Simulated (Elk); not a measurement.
Cell and atoms:

```xyz
2
Lattice="3.6180 0.0000 0.0000 0.0000 3.6180 0.0000 0.0000 0.0000 3.6180" Properties=species:S:1:pos:R:3 pbc="T T T"
Gd    0.0000    0.0000    0.0000
Zn    1.8090    1.8090    1.8090
```

### Summarise the structure in words.

The solid is GdZn. It is primitive cubic, space group Pm-3m (No. 221). This arrangement goes by the name caesium chloride (CsCl, B2) type. The cell has 2 atoms, namely 1 Gd, 1 Zn. Each Gd has eight Zn in a cubic arrangement at 3.13 Å. About every Zn there are eight Gd in a cubic arrangement at 3.13 Å. The bonds build a three-dimensional framework.

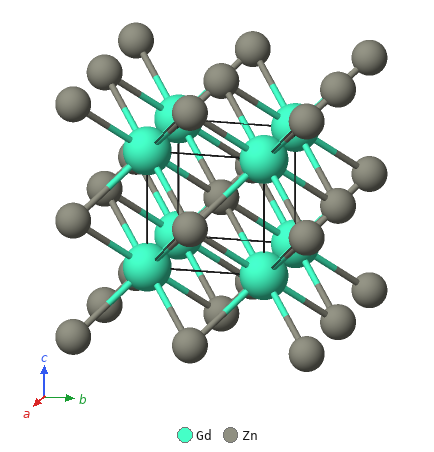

Crystal structure, ball-and-stick style, seen slightly off an axis. One conventional unit cell is outlined, and atoms on its boundary appear in each equivalent place. Periodic images bonded to atoms of the box are shown as well.

Starting structure: a structure as deposited in the Crystallography Open Database. Earlier steps of the study may have refined or changed the cell and positions. A calculation with Elk used it as input.

Run time: the Elk run behind this (2 atoms in its input) took 2.1 min of wall time on one thread of Arm Neoverse V1. Command: `OMP_NUM_THREADS=1 elk`. The host was shared, so the time is rough.
